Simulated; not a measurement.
Here is a crystal structure:

```cif
data_structure
_symmetry_space_group_name_H-M 'I m -3 m'
_symmetry_Int_Tables_number 229
_cell_length_a 3.2871
_cell_length_b 3.2871
_cell_length_c 3.2871
_cell_angle_alpha 90.000
_cell_angle_beta 90.000
_cell_angle_gamma 90.000
_cell_volume 35.52
loop_
_atom_site_label
_atom_site_type_symbol
_atom_site_symmetry_multiplicity
_atom_site_Wyckoff_symbol
_atom_site_fract_x
_atom_site_fract_y
_atom_site_fract_z
_atom_site_occupancy
Ti1 Ti 2 a 0.00000 0.00000 0.00000 1
```

Q: Interpret the file: composition, symmetry and coordination.

A: The element is titanium. The lattice is body-centred cubic and the space group Im-3m (No. 229). This arrangement goes by the name body-centred cubic (W type). The cell holds two atoms. Ti bonds to eight Ti in a cubic arrangement at 2.85 Å. Some metal-metal contacts may not be counted. The bonds build a three-dimensional framework.

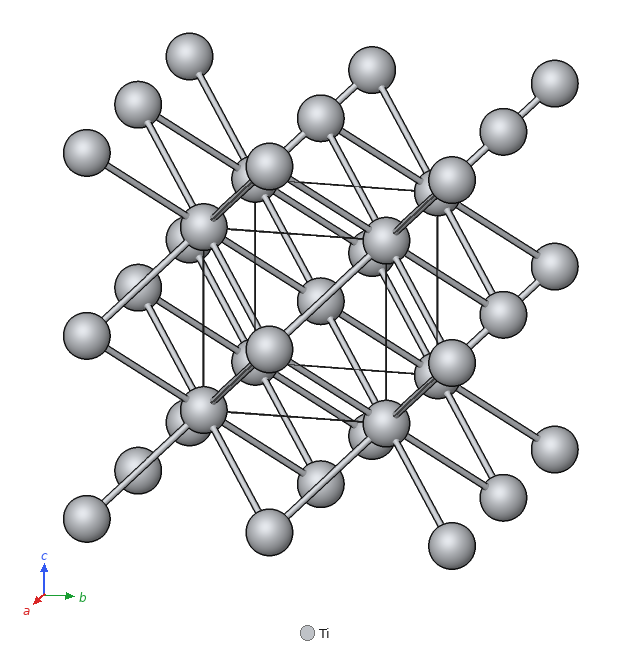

An orthographic ball-and-stick view of the structure, slightly off an axis. The wireframe shows the conventional unit cell. Periodic images bonded to atoms of the box are shown as well.

The structure comes from a measured structure from the Crystallography Open Database. Earlier steps of the study may have refined or changed the cell and positions. It was run through an electronic-structure code as a DFT input.

Run time: the PBE phonon run behind this took 79 s of wall time on one thread of Intel Xeon Platinum 8259CL (Skylake/Cascade Lake), with a peak memory of 1.3 GiB. Command: `dft run input.yaml --threads 1 --pin off --max-ram 3072MiB --backend cpu --events-out ev --progress --plain --runs-dir out`. The host was shared, and the program was a development build.
